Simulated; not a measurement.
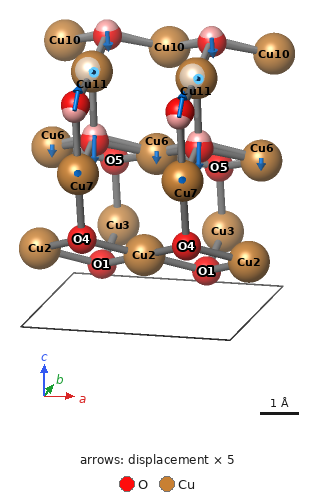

This is a constrained relaxation of a slab of composition CuO (cut from the C2/c phase). The starting structure is drawn faded, the final one solid; blue arrows show the displacements, magnified 5 times.

Style: ball-and-stick. Shown: the 2 × 1 repeat of the cell, outlined in the plane, without the vacuum, slightly off an axis.

Case: clean slab, lower half held. The slab is the (1 1 -1) face of CuO. 5 atoms are held fixed.

Computed with DFT PBEsol, scalar-relativistic, plane waves, PAW.

The input:
```yaml
crystal:
  lattice:
    - [2.8941129325, 0.0, 0.0]
    - [-0.0109977106, 5.8566685589, 0.0]
    - [0.0, 0.0, 23.2907962753]
  atoms:
    - { symbol: O, position: [0.4960777739, 0.5551530167, 0.3649510261] }
    - { symbol: Cu, position: [0.9953410326, 0.3661953023, 0.3919642674] }
    - { symbol: Cu, position: [0.4953410326, 0.8661953023, 0.3919642674] }
    - { symbol: O, position: [0.4946042913, 0.1772375879, 0.4189775087] }
    - { symbol: O, position: [0.4929717956, 0.7992832182, 0.4729867587] }
    - { symbol: Cu, position: [0.9922350543, 0.6103255038, 0.5] }
    - { symbol: Cu, position: [0.4922350543, 0.1103255038, 0.5] }
    - { symbol: O, position: [0.491498313, 0.4213677894, 0.5270132413] }
    - { symbol: O, position: [0.4898658173, 0.0434134197, 0.5810224913] }
    - { symbol: Cu, position: [0.989129076, 0.8544557053, 0.6080357326] }
    - { symbol: Cu, position: [0.489129076, 0.3544557053, 0.6080357326] }
    - { symbol: O, position: [0.4883923347, 0.6654979909, 0.6350489739] }
basis:
  ecutwfc: 420
kpoints:
  mp_grid: { grid: [10, 5, 1] }
hamiltonian:
  xc: pbesol
scf:
  occupations: { method: gaussian, width: 0.1 }
output:
  forces: true
  eigenvalues: true
  write_density: true
  write_potential: true
  elf: true
  volumetric_format: npy
relax:
  adjacent_minimum: "off"
  f_tol: 0.03
  max_steps: 70
  constraints: [{ sites: [0, 1, 2, 3, 4] }]
efield:
  axis: 3
  dipole_correction: true
  ramp_width: 0.04
```

Command:
```bash
dft run input.yaml --threads 4 --pin off --max-ram 10240MiB --backend cpu --events-out ev --progress --plain --runs-dir out
```

Describe the change and its energy.

The energy falls by 0.210 eV per cell of the calculation in 3 accepted moves (4 points after the start). Largest force component: 1.1 eV/Å at the start, 0.028 eV/Å at the end. 1 step only repeated the SCF at the same geometry. The atom that moves furthest is O8 (0.17 Å at 7° to the normal (−c side)). By element the largest moves are O 0.17 Å, Cu 0.12 Å. The cell doesn't change. Among the contacts that change: Cu11–O12 1.927 → 1.816 Å, O8–Cu11 1.927 → 2.031 Å, Cu7–O9 1.927 → 1.999 Å, Cu10–O12 1.927 → 1.881 Å. Among the angles between lasting bonds that change: O5–Cu7–O8 180.0° → 173.0°, O4–Cu7–O8 97.3° → 90.8°, Cu10–O9–Cu11 116.0° → 122.2°. Cost: 3.1 min on 4 threads of Arm Neoverse V1 (shared host), peak memory 1.4 GiB.
